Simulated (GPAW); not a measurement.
# LaCoO3 (Pm-3m) in GPAW: convergence with plane-wave cutoff (eV)

Aim: find how far plane-wave cutoff (eV) must go before the results for LaCoO3 settle, at LDA. This setting moves, with any that are tied to it; all else stays.

All numbers are computed with GPAW 26.7.0; they aren't measurements. Logs are shortened: lines on timing, memory, paths and dates and some standing lists are left out, and cuts for length are marked. The log counts tension as positive stress, the text compression.

## Step 1: Starting point

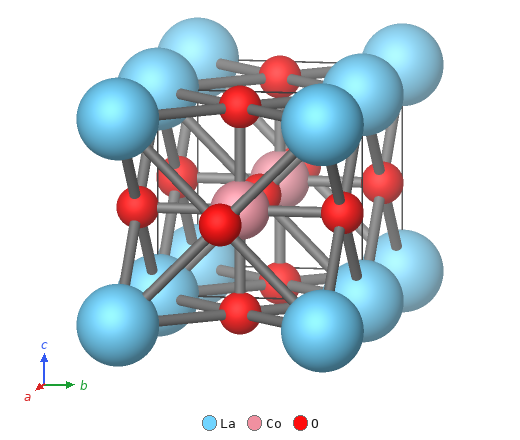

The structure, seen slightly off an axis (lanthanum blue, cobalt pink, oxygen red).

Measurements of this composition are mostly on another form, of space group No. 167.

## Step 2: With plane-wave cutoff (eV) 300

Contents of run.py:

```python
from ase.dft.bandgap import bandgap
from ase.io import read, write
from ase.units import GPa
from gpaw import GPAW, PW

atoms = read('LaCoO3.xyz')
atoms.set_initial_magnetic_moments([0.0, 2.0, 0.0, 0.0, 0.0])

calc = GPAW(mode=PW(300),
            xc='LDA',
            kpts={'size': (5, 5, 5), 'gamma': True},
            occupations={'name': 'fermi-dirac', 'width': 0.05},
            nbands=39,
            convergence={'density': 1e-05, 'energy': 1e-05},
            maxiter=100,
            txt='gpaw.txt')
atoms.calc = calc
energy = atoms.get_potential_energy()
forces = atoms.get_forces()
stress = atoms.get_stress()
calc.write('gs.gpw')
write('result.traj', atoms)
print(f'Energy: {energy:.6f} eV')
print('Forces (eV/A):')
print(forces.round(4))
print('Stress (GPa):', (stress / GPa).round(3))
print('Moments:', calc.get_magnetic_moments().round(3))
print('Fermi level:', round(calc.get_fermi_level(), 4), 'eV')
print(f'Gap: {bandgap(calc)[0]:.4f} eV, direct: {bandgap(calc, direct=True)[0]:.4f} eV')
```

Contents of LaCoO3.xyz:

```xyz
5
Lattice="3.8200000000 0.0000000000 0.0000000000 0.0000000000 3.8200000000 0.0000000000 0.0000000000 0.0000000000 3.8200000000" Properties=species:S:1:pos:R:3 pbc="T T T"
La     0.0000000000      0.0000000000      0.0000000000
Co     1.9100000000      1.9100000000      1.9100000000
O      1.9100000000      0.0000000000      1.9100000000
O      0.0000000000      1.9100000000      1.9100000000
O      1.9100000000      1.9100000000      0.0000000000
```

Potentials or basis: the program's PAW data sets (release 1.2.1) made for this functional, pw.

Started as:

```bash
OMP_NUM_THREADS=1 python run.py
```

gpaw.txt:

```text
__  _  _
 | _ |_)|_||  |
 |__||  | ||/\| - 26.7.0

Input parameters:
  mode=PW(ecut=300.0),
  convergence={'density': 1e-05, 'energy': 1e-05},
  kpts=MonkhorstPack(size=(5, 5, 5), gamma=True),
  maxiter=100,
  nbands=39,
  occupations=Occupations(name='fermi-dirac', width=0.05),
  xc=XC(name='LDA')

Diagonalizing LCAO Hamiltonian
Converting LCAO to pw mode
   .--------.
  /|        |
 * |        |
 |O|   Co   |
 | |        |
 | .-O------.
 |/    O   /
 La-------*

Atoms  # Å, Bohr magnetons
|   | symbol |        x |        y |        z |    initial magnetic moments |
|---|--------|----------|----------|----------|-----------------------------|
| 0 |     La | 0.000000 | 0.000000 | 0.000000 | ( 0.0000,  0.0000,  0.0000) |
| 1 |     Co | 1.910000 | 1.910000 | 1.910000 | ( 0.0000,  0.0000,  2.0000) |
| 2 |      O | 1.910000 | 0.000000 | 1.910000 | ( 0.0000,  0.0000,  0.0000) |
| 3 |      O | 0.000000 | 1.910000 | 1.910000 | ( 0.0000,  0.0000,  0.0000) |
| 4 |      O | 1.910000 | 1.910000 | 0.000000 | ( 0.0000,  0.0000,  0.0000) |

Unit cell  # Å
| periodic |        x |        y |        z |  lengths |    angles |
|----------|----------|----------|----------|----------|-----------|
|      yes | 3.820000 | 0.000000 | 0.000000 | 3.820000 | 90.000000 |
|      yes | 0.000000 | 3.820000 | 0.000000 | 3.820000 | 90.000000 |
|      yes | 0.000000 | 0.000000 | 3.820000 | 3.820000 | 90.000000 |

Number of symmetries: 48
Symmetry operations  # r_c * U_cc + t_c -> r_c
|    | kind |            matrix            |
|----|------|------------------------------|
|  0 |  E   |  1, 0, 0,  0, 1, 0,  0, 0, 1 |
|  1 |  σ   |  1, 0, 0,  0, 1, 0,  0, 0,-1 |
|  2 |  σ   |  1, 0, 0,  0, 0, 1,  0, 1, 0 |
|  3 |  C4  |  1, 0, 0,  0, 0, 1,  0,-1, 0 |
|  4 |  C4  |  1, 0, 0,  0, 0,-1,  0, 1, 0 |
|  5 |  σ   |  1, 0, 0,  0, 0,-1,  0,-1, 0 |
[... 204 lines left out ...]
|iter:   3| |  -23.145721 | -1.29 | -1.01 |  +1.0578|
|iter:   4| |  -23.798322 | -0.64 | -1.27 |  +1.1475|
|iter:   5| |  -22.208179 | -1.25 | -1.04 |  +0.9400|
|iter:   6| |  -22.145901 | -2.65 | -1.79 |  +0.9824|
|iter:   7| |  -22.144640 | -4.05 | -2.23 |  +1.0421|
|iter:   8| |  -22.144639 | -4.77 | -2.61 |  +1.0895|
|iter:   9| |  -22.144641c| -6.17 | -3.42 |  +1.0887|
|iter:  10| |  -22.144640c| -6.86 | -3.63 |  +1.0885|
|iter:  11| |  -22.144645c| -7.49c| -4.04 |  +1.0879|
|iter:  12| |  -22.144648c| -7.89c| -4.72 |  +1.0875|
|iter:  13| |  -22.144648c| -8.62c| -5.23c|  +1.0875|

Converged in 13 steps
Energy contributions relative to reference atoms: (reference = -274860.613820)

Energy contributions:
  Kinetic:         -42.270120
  Coulomb:          58.670277
  Zero:             -0.496045
  External:          0.000000
  Xc:              -38.027271
  Entropy:          -0.042979
  Spinorbit:         0.000000
  ----------------------------
  Free energy:     -22.166138
  Extrapolated:    -22.144648

dipole moment: (-35.305141, -35.305141, -35.305141)  # |e|*Ang

Total magnetic moment: (0.000000, 0.000000, 1.087534)

Local magnetic moments
|        x |        y |        z |
|----------|----------|----------|
| 0.000000 | 0.000000 | 0.002916 |  # La   0
| 0.000000 | 0.000000 | 0.960056 |  # Co   1
| 0.000000 | 0.000000 | 0.018443 |  # O    2
| 0.000000 | 0.000000 | 0.018443 |  # O    3
| 0.000000 | 0.000000 | 0.018443 |  # O    4

Fermi level: 10.866
Eigenvalues  # (at kpt = [0.000, 0.000, 0.000])
| band index |      eig [eV] | occ [0-1] |      eig [eV] | occ [0-1] |
|------------|---------------|-----------|---------------|-----------|
|          0 |       -20.977 |     1.000 |       -20.973 |     1.000 |
|        ... |               |           |               |           |
|         13 |         8.433 |     1.000 |         8.984 |     1.000 |
|         14 |         8.433 |     1.000 |         8.984 |     1.000 |
|         15 |         8.433 |     1.000 |         8.984 |     1.000 |
|         16 |         8.936 |     1.000 |         9.267 |     1.000 |
|         17 |         8.936 |     1.000 |         9.267 |     1.000 |
|         18 |         8.936 |     1.000 |         9.267 |     1.000 |
[... 8 lines left out ...]
|         27 |        14.522 |     0.000 |        14.529 |     0.000 |
|         28 |        14.522 |     0.000 |        14.529 |     0.000 |
|        ... |               |           |               |           |
|         38 |        29.189 |     0.000 |        29.365 |     0.000 |

No gap
No difference between direct/indirect transitions

Forces  # eV/Ang
|        x |        y |        z |
|----------|----------|----------|
|  0.00000 |  0.00000 |  0.00000 |  # La   0
|  0.00000 |  0.00000 |  0.00000 |  # Co   1
|  0.00000 | -0.00000 |  0.00000 |  # O    2
| -0.00000 |  0.00000 |  0.00000 |  # O    3
|  0.00000 |  0.00000 | -0.00000 |  # O    4

Stress tensor  # eV/Ang^3
|         x |         y |        z |
|-----------|-----------|----------|
|  1.056181 | -0.000000 | 0.000000 |
| -0.000000 |  1.056181 | 0.000000 |
|  0.000000 |  0.000000 | 1.056181 |

# Writing to gs.gpw (mode='')
```

stdout:

```text
Energy: -22.144648 eV
Forces (eV/A):
[[ 0.  0.  0.]
 [ 0.  0.  0.]
 [ 0. -0.  0.]
 [-0.  0.  0.]
 [ 0.  0. -0.]]
Stress (GPa): [169.219 169.219 169.219   0.      0.     -0.   ]
Moments: [0.003 0.96  0.018 0.018 0.018]
Fermi level: 10.8663 eV
Gap: 0.0000 eV, direct: 0.0000 eV
```

Run time: 18 s. Hardware: 1 thread of Arm Neoverse V1, shared host; peak memory 0.17 GiB.

Results:

- Free energy: -22.1661 eV
- Pressure: -169.2 GPa
- Band gap on the k mesh: none (metal or under the smearing width)
- Net moment: 1.09 μB per cell
- Site moments: La +0.00; Co +0.96; O +0.02 μB

## Step 3: With plane-wave cutoff (eV) 350

run.py: that of step 2 with these lines changed.

```diff
@@ -8,3 +8,3 @@
 
-calc = GPAW(mode=PW(300),
+calc = GPAW(mode=PW(350),
             xc='LDA',
```

LaCoO3.xyz is that of step 2.

Potentials or basis: the program's PAW data sets (release 1.2.1) made for this functional, pw.

Started as:

```bash
OMP_NUM_THREADS=1 python run.py
```

It took 25 s on 1 thread of Arm Neoverse V1, shared host; peak memory 0.17 GiB.

What came out:

```
Free energy            : -32.5516 eV
Pressure               : -113.6 GPa
Band gap on the k mesh : none (metal or under the smearing width)
Net moment             : 1.09 μB per cell
Site moments           : La +0.00; Co +0.97; O +0.02 μB
```

## Step 4: With plane-wave cutoff (eV) 400

run.py: that of step 3 with these lines changed.

```diff
@@ -8,3 +8,3 @@
 
-calc = GPAW(mode=PW(350),
+calc = GPAW(mode=PW(400),
             xc='LDA',
```

LaCoO3.xyz is that of step 3.

Started as:

```bash
OMP_NUM_THREADS=1 python run.py
```

Wall time 27 s (1 thread of Arm Neoverse V1, shared host); peak memory 0.18 GiB.

What came out:

- Free energy: -38.3636 eV
- Pressure: -73.7 GPa
- Band gap on the k mesh: none (metal or under the smearing width)
- Net moment: 1.09 μB per cell
- Site moments: La +0.00; Co +0.97; O +0.02 μB

## Step 5: With plane-wave cutoff (eV) 500

run.py: that of step 4 with these lines changed.

```diff
@@ -8,3 +8,3 @@
 
-calc = GPAW(mode=PW(400),
+calc = GPAW(mode=PW(500),
             xc='LDA',
```

LaCoO3.xyz is that of step 4.

Started as:

```bash
OMP_NUM_THREADS=1 python run.py
```

Run time: 28 s. Hardware: 1 thread of Arm Neoverse V1, shared host; peak memory 0.19 GiB.

Results:

- Free energy: -42.9268 eV
- Pressure: -32.7 GPa
- Band gap on the k mesh: none (metal or under the smearing width)
- Net moment: 1.09 μB per cell
- Site moments: La +0.00; Co +0.97; O +0.02 μB

## Step 6: With plane-wave cutoff (eV) 600

run.py: that of step 5 with these lines changed.

```diff
@@ -8,3 +8,3 @@
 
-calc = GPAW(mode=PW(500),
+calc = GPAW(mode=PW(600),
             xc='LDA',
```

LaCoO3.xyz is that of step 5.

Potentials or basis: the program's PAW data sets (release 1.2.1) made for this functional, pw.

Started as:

```bash
OMP_NUM_THREADS=1 python run.py
```

It took 48 s on 1 thread of Arm Neoverse V1, shared host; peak memory 0.21 GiB.

Results (log left out):

* Free energy: -44.0710 eV
* Pressure: -17.2 GPa
* Band gap on the k mesh: none (metal or under the smearing width)
* Net moment: 1.09 μB per cell
* Site moments: La +0.00; Co +0.97; O +0.02 μB

## Step 7: With plane-wave cutoff (eV) 700

run.py: that of step 6 with these lines changed.

```diff
@@ -8,3 +8,3 @@
 
-calc = GPAW(mode=PW(600),
+calc = GPAW(mode=PW(700),
             xc='LDA',
```

LaCoO3.xyz is that of step 6.

Started as:

```bash
OMP_NUM_THREADS=1 python run.py
```

Run time: 51 s. Hardware: 1 thread of Arm Neoverse V1, shared host; peak memory 0.22 GiB.

It converged, with:

- Free energy: -44.2966 eV
- Pressure: -13.1 GPa
- Band gap on the k mesh: none (metal or under the smearing width)
- Net moment: 1.09 μB per cell
- Site moments: La +0.00; Co +0.97; O +0.02 μB

## Step 8: With plane-wave cutoff (eV) 800

run.py: that of step 7 with these lines changed.

```diff
@@ -8,3 +8,3 @@
 
-calc = GPAW(mode=PW(700),
+calc = GPAW(mode=PW(800),
             xc='LDA',
```

LaCoO3.xyz is that of step 7.

Started as:

```bash
OMP_NUM_THREADS=1 python run.py
```

Run time: 53 s. Hardware: 1 thread of Arm Neoverse V1, shared host; peak memory 0.24 GiB.

Results (log left out):

| Quantity | Value |
| --- | --- |
| Free energy | -44.3366 eV |
| Pressure | -12.1 GPa |
| Band gap on the k mesh | none (metal or under the smearing width) |
| Net moment | 1.09 μB per cell |
| Site moments | La +0.00; Co +0.97; O +0.02 μB |

## Step 9: With plane-wave cutoff (eV) 1000

run.py: that of step 8 with these lines changed.

```diff
@@ -8,3 +8,3 @@
 
-calc = GPAW(mode=PW(800),
+calc = GPAW(mode=PW(1000),
             xc='LDA',
```

LaCoO3.xyz is that of step 8.

Potentials or basis: the program's PAW data sets (release 1.2.1) made for this functional, pw.

Started as:

```bash
OMP_NUM_THREADS=1 python run.py
```

Run time: 80 s. Hardware: 1 thread of Arm Neoverse V1, shared host; peak memory 0.28 GiB.

The run converged. Its results:

```
Free energy            : -44.3483 eV
Pressure               : -12.0 GPa
Band gap on the k mesh : none (metal or under the smearing width)
Net moment             : 1.09 μB per cell
Site moments           : La +0.00; Co +0.97; O +0.02 μB
```

## Step 10: With plane-wave cutoff (eV) 1200

run.py: that of step 9 with these lines changed.

```diff
@@ -8,3 +8,3 @@
 
-calc = GPAW(mode=PW(1000),
+calc = GPAW(mode=PW(1200),
             xc='LDA',
```

LaCoO3.xyz is that of step 9.

Started as:

```bash
OMP_NUM_THREADS=1 python run.py
```

Wall time 89 s (1 thread of Arm Neoverse V1, shared host); peak memory 0.34 GiB.

The run converged. Its results:

| Property | Result |
| --- | --- |
| Free energy | -44.3522 eV |
| Pressure | -11.9 GPa |
| Band gap on the k mesh | none (metal or under the smearing width) |
| Net moment | 1.09 μB per cell |
| Site moments | La +0.00; Co +0.97; O +0.02 μB |

## Step 11: The series at a glance

```
plane-wave cutoff (eV)  energy less the tightest run, at zero smearing (meV/atom)  pressure (GPa)  largest site moment (μB)  SCF cycles  CPU time (s)  peak memory (GiB)
                   300                                                    4437.38         -169.22                      0.96          13            18               0.17
                   350                                                    2360.18         -113.57                      0.97          13            25               0.17
                   400                                                    1197.78          -73.74                      0.97          13            27               0.18
                   500                                                     285.08          -32.66                      0.97          13            28               0.19
                   600                                                      56.24          -17.24                      0.97          13            48               0.21
                   700                                                      11.12          -13.06                      0.97          13            51               0.22
                   800                                                       3.13          -12.14                      0.97          13            53               0.24
                  1000                                                       0.78          -11.96                      0.97          13            80               0.28
                  1200                                                       0.00          -11.94                      0.97          13            89               0.34
```

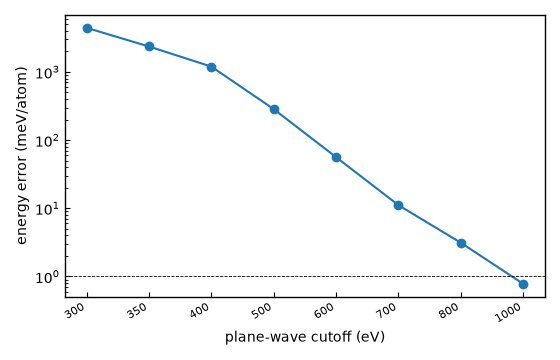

Size of the energy error against the tightest run, which is left out; errors under 0.01 meV/atom are drawn at 0.01, and the dashed line marks 1 meV/atom.

Against the tightest run, the energy stays within 1 meV/atom from 1000 on; the pressure stays within 0.1 GPa from 1000 on; the largest site moment stays within 0.02 μB from 300 on. The tightest run that finished is the yardstick and may itself not be fully converged.

Caveats: one-centre terms of the f shell are cut off; a cell with one magnetic atom can't hold antiferromagnetic order, which such compounds often take; semilocal functionals often make such compounds metallic where correlation or magnetic order opens a gap, which also shifts bond lengths.
